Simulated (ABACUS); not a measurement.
Run report: SiC, geometry relaxation (part 2 of 3)

SiC (F-43m, 2 atoms in the cell); Kohn-Sham DFT of a periodic cell, PBE, PseudoDojo NC SR 0.4.1 PBE standard, no spin polarisation (ABACUS 3.10.1); cutoff 1360.57 eV, 9×9×9 k-mesh, fermi-dirac of 0.05 eV. The structure derives from an entry of the Crystallography Open Database.

Geometry of the input (Å; fractional positions):
```
0.0000  2.1790  2.1790
2.1790  0.0000  2.1790
2.1790  2.1790  0.0000
Si 0.0000  0.0000  0.0000
C  0.7500  0.7500  0.7500
```

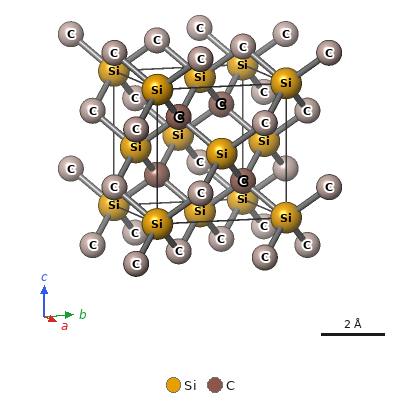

The starting structure (ball-and-stick view of the cell 4 times as large as that of the calculation, set on its symmetry axes, seen slightly off an axis; neighbours outside the cell are drawn fainter).

Log, continued
```
 SETUP K-POINTS
                                    nspin = 1
                   Input type of k points = Monkhorst-Pack(Gamma)
                                   nkstot = 729
                       right hand lattice = 1
(for reciprocal lattice: )
                             BRAVAIS TYPE = 2
                     BRAVAIS LATTICE NAME = 02. Cubic I (body-centered)
                                    ibrav = 2
                       right hand lattice = 1
(for k-lattice: )
                             BRAVAIS TYPE = 2
                     BRAVAIS LATTICE NAME = 02. Cubic I (body-centered)
                                    ibrav = 2
                       right hand lattice = 1
                        ROTATION MATRICES = 48
                               nkstot_ibz = 35
K-POINTS REDUCTION ACCORDING TO SYMMETRY
     IBZ    DIRECT_X    DIRECT_Y    DIRECT_Z  WEIGHT  ibz2bz
       1  0.00000000  0.00000000  0.00000000  0.0014       0
       2  0.11111111  0.11111111  0.11111111  0.0110       1
       3  0.22222222  0.22222222  0.22222222  0.0110       2
       4  0.33333333  0.33333333  0.33333333  0.0110       3
       5  0.44444444  0.44444444  0.44444444  0.0110       4
       6  0.11111111  0.11111111  0.00000000  0.0082      10
       7  0.22222222  0.22222222  0.11111111  0.0329      11
       8  0.33333333  0.33333333  0.22222222  0.0329      12
       9  0.44444444  0.44444444  0.33333333  0.0329      13
      10 -0.44444444  0.44444444  0.44444444  0.0329      14
      11  0.44444444  0.33333333  0.33333333  0.0329      15
      12  0.22222222  0.22222222  0.33333333  0.0329      16
      13  0.22222222  0.11111111  0.11111111  0.0165      17
      14  0.22222222  0.22222222  0.00000000  0.0082      20
      15  0.33333333  0.11111111  0.33333333  0.0329      21
      16  0.44444444  0.44444444  0.22222222  0.0329      22
      17 -0.33333333  0.44444444  0.44444444  0.0329      23
      18 -0.44444444  0.33333333  0.33333333  0.0329      24
      19  0.44444444  0.22222222  0.22222222  0.0165      25
      20  0.33333333  0.33333333  0.00000000  0.0082      30
      21  0.44444444  0.44444444  0.11111111  0.0329      31
      22 -0.22222222  0.44444444  0.44444444  0.0329      32
      23 -0.33333333  0.33333333  0.33333333  0.0165      33
      24  0.44444444  0.44444444  0.00000000  0.0082      40
      25 -0.11111111  0.44444444  0.44444444  0.0165      41
      26  0.33333333  0.11111111  0.22222222  0.0329     102
      27  0.44444444  0.33333333  0.22222222  0.0658     103
      28 -0.44444444  0.44444444  0.33333333  0.0658     104
      29  0.44444444  0.33333333  0.11111111  0.0329     112
      30 -0.44444444  0.44444444  0.22222222  0.0658     113
[... 5 further k points ...]

                               nkstot now = 35
[... K-POINTS DIRECT COORDINATES: 35 rows ...]

           k-point number in this process = 35
       minimum distributed K point number = 35
[... stars of the k points ...]

[... K-POINTS CARTESIAN COORDINATES: 35 rows ...]

[... K-POINTS DIRECT COORDINATES: 35 rows ...]

 SETUP PLANE WAVES FOR WAVE FUNCTIONS
     energy cutoff for wavefunc (unit:Ry) = 100
              fft grid for wave functions = [ 40, 40, 40 ]
                    number of plane waves = 3287
                         number of sticks = 295

 PARALLEL PW FOR WAVE FUNCTIONS
     PROC   COLUMNS(POT)             PW
        1             74            823
        2             73            821
        3             74            821
        4             74            822
 --------------- sum -------------------
        4            295           3287

 SET NONLOCAL PSEUDOPOTENTIAL PROJECTORS
 SET NONLOCAL PSEUDOPOTENTIAL PROJECTORS
 max number of nonlocal projetors among all species is 6

 -------------------------------------------
 STEP OF RELAXATION : 1
 -------------------------------------------

 SETUP SEARCHING RADIUS FOR PROGRAM TO SEARCH ADJACENT ATOMS
                  longest orb rcut (Bohr) = 7
   longest nonlocal projector rcut (Bohr) = 1.94
                     search radius (Bohr) = 17.9
              searching radius is (Bohr)) = 17.9
         searching radius unit is (Bohr)) = 1.89
                         PeriodicBoundary = 1
                        Radius(unit:lat0) = 9.46
                                   glayer = [ 5, 5, 5 ]
                             glayer_minus = [ 4, 4, 4 ]

Find the coordinate range of the input atom(unit:lat0).
                                  min_tau = [ -17.4, -17.4, -17.4 ]
                                  max_tau = [ 20.7, 20.7, 20.7 ]
                                BoxNumber = [ 9, 9, 9 ]

 SETUP EXTENDED REAL SPACE GRID FOR GRID INTEGRATION
                          real space grid = [ 40, 40, 40 ]
                 big cell numbers in grid = [ 8, 8, 8 ]
             meshcell numbers in big cell = [ 5, 5, 5 ]
                        extended fft grid = [ 12, 12, 12 ]
                dimension of extened grid = [ 33, 33, 33 ]
                            UnitCellTotal = 125
              Atom number in sub-FFT-grid = 2
    Local orbitals number in sub-FFT-grid = 58
                                ParaV.nnr = 68209
                                 init_chg = atomic

 LCAO ALGORITHM --------------- ION=   1  ELEC=   1--------------------------------

 Density error is 0.276828359558
----------------------------------------------------------
     Energy           Rydberg                 eV
----------------------------------------------------------
 E_KohnSham     -20.4017023620       -277.5794010234
 E_Harris       -19.3367070415       -263.0893963211
 E_Fermi        0.6945839966         9.4503000934
----------------------------------------------------------

 LCAO ALGORITHM --------------- ION=   1  ELEC=   2--------------------------------

 Density error is 0.108596222522
----------------------------------------------------------
     Energy           Rydberg                 eV
----------------------------------------------------------
 E_KohnSham     -20.5217230176       -279.2123658173
 E_Harris       -21.0704115074       -286.6776557058
 E_Fermi        0.7769378774         10.5707821241
----------------------------------------------------------

 LCAO ALGORITHM --------------- ION=   1  ELEC=   3--------------------------------

 Density error is 0.0266509281026
----------------------------------------------------------
     Energy           Rydberg                 eV
----------------------------------------------------------
 E_KohnSham     -20.5367404915       -279.4166890311
 E_Harris       -20.5252941516       -279.2609535881
 E_Fermi        0.7505564300         10.2118441185
----------------------------------------------------------

 LCAO ALGORITHM --------------- ION=   1  ELEC=   4--------------------------------

 Density error is 0.00147811561889
----------------------------------------------------------
     Energy           Rydberg                 eV
----------------------------------------------------------
 E_KohnSham     -20.5367939373       -279.4174161985
 E_Harris       -20.5332658326       -279.3694138715
 E_Fermi        0.7531243482         10.2467824380
----------------------------------------------------------

 LCAO ALGORITHM --------------- ION=   1  ELEC=   5--------------------------------

 Density error is 0.00050763357778
----------------------------------------------------------
     Energy           Rydberg                 eV
----------------------------------------------------------
 E_KohnSham     -20.5367959141       -279.4174430944
 E_Harris       -20.5372666465       -279.4238477384
 E_Fermi        0.7534143755         10.2507284614
----------------------------------------------------------

 LCAO ALGORITHM --------------- ION=   1  ELEC=   6--------------------------------

 Density error is 3.09735673736e-05
----------------------------------------------------------
     Energy           Rydberg                 eV
----------------------------------------------------------
 E_KohnSham     -20.5367960111       -279.4174444145
 E_Harris       -20.5367134116       -279.4163205908
 E_Fermi        0.7534502279         10.2512162586
----------------------------------------------------------

 LCAO ALGORITHM --------------- ION=   1  ELEC=   7--------------------------------

 Density error is 3.08822290202e-06
----------------------------------------------------------
     Energy           Rydberg                 eV
----------------------------------------------------------
 E_KohnSham     -20.5367960116       -279.4174444212
 E_Harris       -20.5368084388       -279.4176135025
 E_Fermi        0.7534600891         10.2513504270
----------------------------------------------------------

 LCAO ALGORITHM --------------- ION=   1  ELEC=   8--------------------------------

 Density error is 4.69572046462e-07
----------------------------------------------------------
     Energy           Rydberg                 eV
----------------------------------------------------------
 E_KohnSham     -20.5367960116       -279.4174444213
 E_Harris       -20.5367961398       -279.4174461653
 E_Fermi        0.7534588542         10.2513336256
----------------------------------------------------------

 LCAO ALGORITHM --------------- ION=   1  ELEC=   9--------------------------------

 Density error is 5.96574270971e-08
----------------------------------------------------------
     Energy           Rydberg                 eV
----------------------------------------------------------
 E_KohnSham     -20.5367960116       -279.4174444213
 E_KS(sigma->0) -20.5367960114       -279.4174444184
 E_Harris       -20.5367958794       -279.4174426228
 E_band         2.1151909434         28.7786491880
 E_one_elec     5.6212012739         76.4803669300
 E_Hartree      2.3297226785         31.6975031878
 E_xc           -7.5564982074        -102.8114325470
 E_Ewald        -20.9312217562       -284.7838819862
 E_entropy(-TS) -0.0000000004        -0.0000000059
 E_descf        0.0000000000         0.0000000000
 E_exx          0.0000000000         0.0000000000
 E_Fermi        0.7534588996         10.2513342427
----------------------------------------------------------

 charge density convergence is achieved
 final etot is -279.41744442 eV
 EFERMI = 10.251334243 eV

 STATE ENERGY(eV) AND OCCUPATIONS    NSPIN == 1
[... levels at 35 further k points ...]

 correction force for each atom along direction 1 is -0.00703753
 correction force for each atom along direction 2 is 0.00464514
 correction force for each atom along direction 3 is 0.00618882
------------------------------------------------------------------------------------------
 TOTAL-FORCE (eV/Angstrom)
------------------------------------------------------------------------------------------
                       Si1         0.0000000000         0.0000000000         0.0000000000
                        C1         0.0000000000         0.0000000000         0.0000000000
------------------------------------------------------------------------------------------

----------------------------------------------------------------
 TOTAL-STRESS (KBAR)
----------------------------------------------------------------
        35.0686180359         0.0000000000         0.0000000000
         0.0000000000        35.0686180359         0.0000000000
        -0.0000000000         0.0000000000        35.0686180359
----------------------------------------------------------------
 TOTAL-PRESSURE: 35.068618 KBAR

 Largest gradient in force is 0.000000 eV/A.
 Threshold is 0.010000 eV/A.

 Largest gradient in stress is 35.068618 kbar.
 Threshold is 0.200000 kbar.

 Relaxation is not converged yet!
DIRECT COORDINATES
    atom                   x                   y                   z     mag                  vx                  vy                  vz
taud_Si1            0.0000000000        0.0000000000        0.0000000000  0.0000        0.0000000000        0.0000000000        0.0000000000
taud_C1            0.7500000000        0.7500000000        0.7500000000  0.0000        0.0000000000        0.0000000000        0.0000000000

                          Volume (Bohr^3) = 144.433370
                             Volume (A^3) = 21.402792

 Lattice vectors: (Cartesian coordinate: in unit of a_0)
            +0.000000           +2.203672           +2.203672
            +2.203672           +0.000000           +2.203672
            +2.203672           +2.203672           -0.000000
 Reciprocal vectors: (Cartesian coordinate: in unit of 2 pi/a_0)
            -0.226894           +0.226894           +0.226894
            +0.226894           -0.226894           +0.226894
            +0.226894           +0.226894           -0.226894

 -------------------------------------------
 STEP OF RELAXATION : 2
 -------------------------------------------

[... set-up of the moved cell ...]

 LCAO ALGORITHM --------------- ION=   2  ELEC=   1--------------------------------

 Density error is 0.005723338042
----------------------------------------------------------
     Energy           Rydberg                 eV
----------------------------------------------------------
 E_KohnSham     -20.5366783945       -279.4158441590
 E_Harris       -20.5674862296       -279.8350062588
 E_Fermi        0.7256085766         9.8724111595
----------------------------------------------------------

[... 5 further cycles ...]
 LCAO ALGORITHM --------------- ION=   2  ELEC=   7--------------------------------

 Density error is 0.000000039397
----------------------------------------------------------
     Energy           Rydberg                 eV
----------------------------------------------------------
 E_KohnSham     -20.5367478273       -279.4167888409
 E_KS(sigma->0) -20.5367478272       -279.4167888386
 E_Harris       -20.5367478657       -279.4167893627
 E_band         1.9198373640         26.1207273838
 E_one_elec     5.3119470174         72.2727469110
 E_Hartree      2.3543935338         32.0331673940
 E_xc           -7.5062109764        -102.1272396692
 E_Ewald        -20.6968774018       -281.5954634721
 E_entropy(-TS) -0.0000000003        -0.0000000046
 E_descf        0.0000000000         0.0000000000
 E_exx          0.0000000000         0.0000000000
 E_Fermi        0.7233651562         9.8418878591
```
